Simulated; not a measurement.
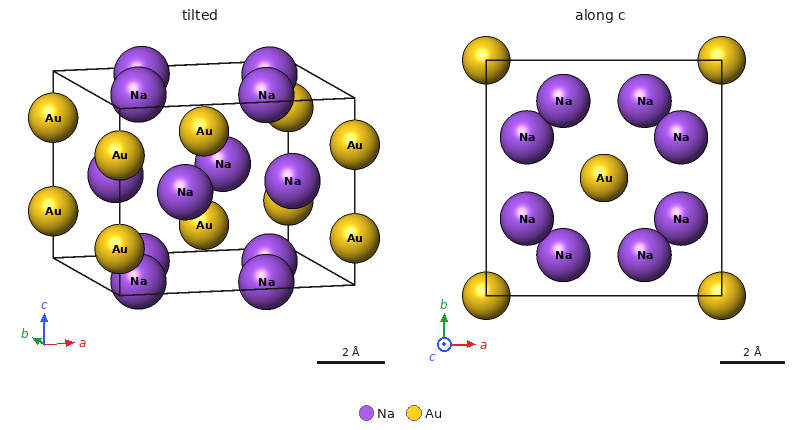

Shown here is a spheres-only view of the crystal, taken slightly off an axis and along the c axis. The parallelepiped is the conventional unit cell.

Na2Au, space group I4/mcm (No. 140), a = 7.363 Å, b = 7.363 Å, c = 5.705 Å, α = 90.00°, β = 90.00°, γ = 90.00°. Its origin is a structure as deposited in the Crystallography Open Database. Earlier steps of the study may have refined or changed the cell and positions. It went into a calculation with the program.

This one geometry was computed with an electronic-structure code (DFT, plane waves, PAW) at four levels of theory: r2SCAN, PBE, PBEsol and PBE with spin-orbit coupling.

How does the band gap change with the level of theory?

Answer. All levels give a metal.

Collect the results in a table.

Answer.
| level | cutoff (eV) | k-mesh of the run's cell | gap (eV) | pressure (GPa) |
| --- | --- | --- | --- | --- |
| r2SCAN | 500 | 8×8×8 | metal | -1.0 |
| PBE | 420 | 8×8×8 | metal | 0.0 |
| PBEsol | 420 | 8×8×8 | metal | -1.4 |
| PBE with spin-orbit coupling | 420 | 8×8×8 | metal | -0.3 |

Gaps are taken on the k-mesh, the band path or extra points of each run.

Wall times with 6 atoms in the input: PBEsol single point, 49 s; PBE single point, 50 s; r2SCAN single point, 71 s; PBE single point with spin-orbit coupling, 1.8 min. They ran on one thread of AMD EPYC 9R45 (Zen 5). The times give a sense of scale, and aren't a controlled comparison. The hosts were shared with other jobs. The program was a development build.
